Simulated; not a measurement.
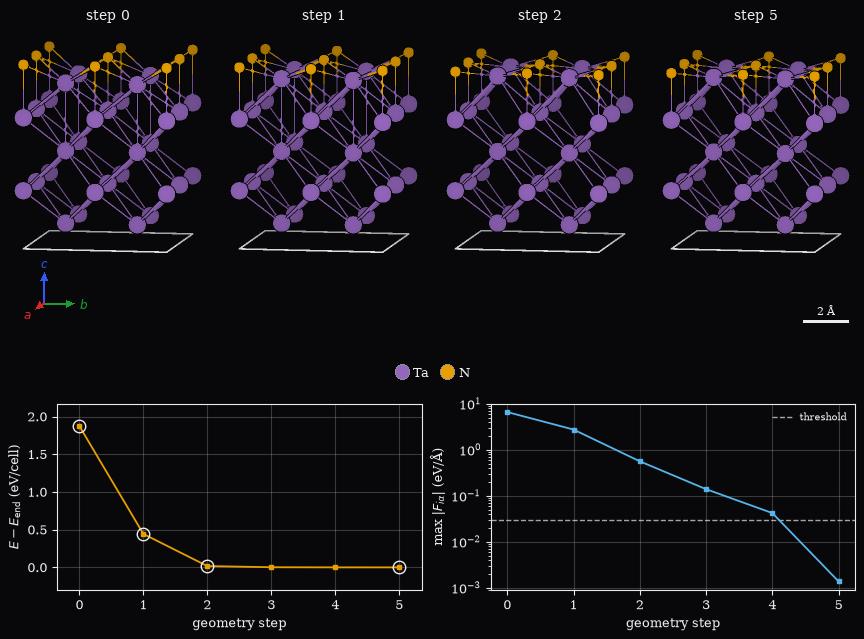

Frames of a constrained relaxation of a slab of composition Ta5N (cut from the Im-3m phase), marked on the history of the run. Style: ball-and-stick. Shown: the 2 × 2 repeat of the cell, outlined in the plane, without the vacuum, slightly off an axis.

Case: N put over a Ta atom of a lower plane. The slab is the (1 0 0) face of Ta with N on it. 2 atoms are held fixed.

Method: DFT PBEsol, scalar-relativistic, plane waves, PAW.

Input
```yaml
crystal:
  lattice:
    - [3.2805195246, 0.0, 0.0]
    - [0.0, 3.2805195246, 0.0]
    - [0.0, 0.0, 25.5610390493]
  atoms:
    - { symbol: Ta, position: [0.5, 0.5, 0.3325373427] }
    - { symbol: Ta, position: [0.0, 0.0, 0.3967076512] }
    - { symbol: Ta, position: [0.5, 0.5, 0.4611411122] }
    - { symbol: Ta, position: [0.0, 0.0, 0.5263369554] }
    - { symbol: Ta, position: [0.5, 0.5, 0.5815099114] }
    - { symbol: "N", position: [0.0, 0.0, 0.6206319517] }
basis:
  ecutwfc: 420
kpoints:
  mp_grid: { grid: [9, 9, 1] }
hamiltonian:
  xc: pbesol
scf:
  occupations: { method: gaussian, width: 0.1 }
output:
  forces: true
  eigenvalues: true
  write_density: true
  write_potential: true
  elf: true
  volumetric_format: npy
relax:
  adjacent_minimum: "off"
  f_tol: 0.03
  max_steps: 70
  constraints: [{ sites: [0, 1] }]
efield:
  axis: 3
  dipole_correction: true
  ramp_width: 0.04
```

Launched with:
```bash
dft run input.yaml --threads 1 --pin off --max-ram 2560MiB --backend cpu --events-out ev --progress --plain --runs-dir out
```

### What happens along the run?

Over 5 geometry steps the energy falls by 1.873 eV per cell of the calculation. Largest force component left free by the constraints: 6.6 eV/Å at the start, 0.0014 eV/Å at the end. N6 moves most: 0.38 Å along the normal (−c). Largest moves by element: N 0.38 Å, Ta 0.26 Å. The cell stays as it was. Among the contacts that change: Ta3–Ta5 3.077 → 3.385 Å, Ta4–N6 2.410 → 2.138 Å, Ta4–Ta5 2.715 → 2.921 Å, Ta5–N6 2.526 → 2.348 Å. Among the angles between lasting bonds that change: Ta5–N6–Ta5 133.4° → 162.2°, Ta4–N6–Ta5 66.7° → 81.1°, Ta5–N6–Ta5 81.0° → 88.6°. Cost: 97 s on 1 thread of Arm Neoverse V2 (shared host), peak memory 0.48 GiB. From step 0 to 1: Ta5 moves most (0.19 Å), energy −1.430 eV per cell of the calculation. From step 1 to 2: N6 moves most (0.19 Å), energy −0.426 eV per cell of the calculation. From step 2 to 5: N6 moves most (0.06 Å), energy −17.4 meV per cell of the calculation.

Limits of the set-up: the periodic images lie only 3.3 Å apart, so the values are limited by the cell's size.
